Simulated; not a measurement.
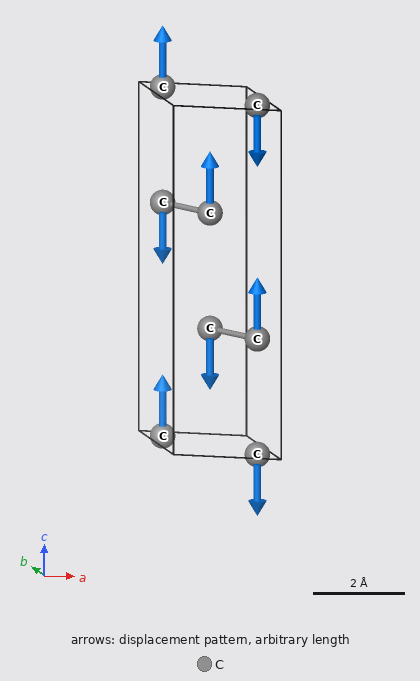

Phonons of solid C relaxed at 35 GPa, at the zone centre. The optical levels lie at 808, 1672 (×2) cm⁻¹. One mode is drawn. The blue arrows give the relative displacements of the atoms. Style: ball-and-stick. Shown: the conventional cell (3 times the calculation's cell), from a free direction. Lengths and directions refer to the drawn axes.

These are results of an electronic-structure code, DFT PBE+D3(BJ), scalar-relativistic, plane waves, PAW, not measurements. Set-up: plane-wave cutoff 420 eV; k-point mesh 18 × 18 × 18; occupations fixed; target pressure 35 GPa; no spin polarisation.

Frequencies are those without the non-analytic (LO–TO) term.

To which level does it belong?

Answer. The level at 808 cm⁻¹. This is the A₁g mode, the lowest optical level, Raman-active by symmetry. All motion is along c; atoms of one kind move against one another, with no net shift of their sublattice; the C–C bond lengths don't change to first order, so for these it is a bending, tilting or sliding motion.

A run of the PBE+D3(BJ) phonon calculation behind this needed 5 min (wall time) on one thread of Intel Xeon Platinum 8259CL (Skylake/Cascade Lake), with a peak memory of 2.8 GiB. The host was shared, so the time is rough. The program was a development build.
